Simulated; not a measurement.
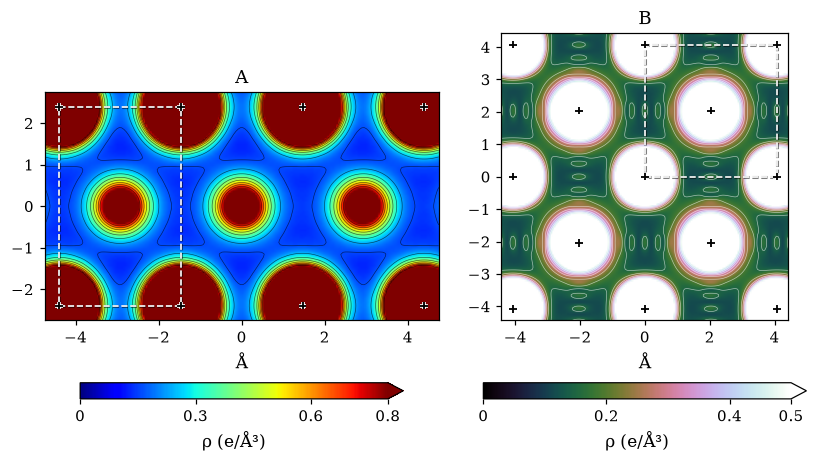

The valence electron density of 2 systems, each on a plane through atoms (crosses mark nuclei in the plane).

Method: DFT r2SCAN, scalar-relativistic, plane waves, PAW.

System 1: ScGa3, the (001) plane of the conventional cell. Space group Pm-3m.

```
Sc Ga
1.0
     4.07544    0.00000    0.00000
     0.00000    4.07544    0.00000
     0.00000    0.00000    4.07544
Sc Ga
1 3
Direct
  0.00000 0.00000 0.00000
  0.00000 0.50000 0.50000
  0.50000 0.00000 0.50000
  0.50000 0.50000 0.00000
```

System 2: Ag, the (010) plane of the conventional cell. Space group P6₃/mmc; computed pressure about −3 GPa in this cell.

```
Ag
1.0
     2.93000    0.00000    0.00000
    -1.46500    2.53745    0.00000
     0.00000    0.00000    4.79000
Ag
2
Cartesian
  0.0000 1.6916 1.1975
  1.4650 0.8458 3.5925
```

Match each panel to its system.

Panel A is system 2, Ag: the plane holds Ag. Ag–Ag (2.93 Å): ρ is about 0.19 e/Å³ halfway. Panel B is system 1, ScGa3: the plane holds Sc and Ga. Sc–Ga (2.88 Å): the density is about 0.18 e/Å³ at the midpoint.

Wall times: r2SCAN single point (2 atoms), 41 s; r2SCAN cell relaxation (4 atoms), 2.5 min. They ran on one thread of Intel Xeon at 2.5 GHz (Skylake/Cascade Lake). Each time covers all that its run computed. The hosts were shared, so the times are rough. The program was a development build.
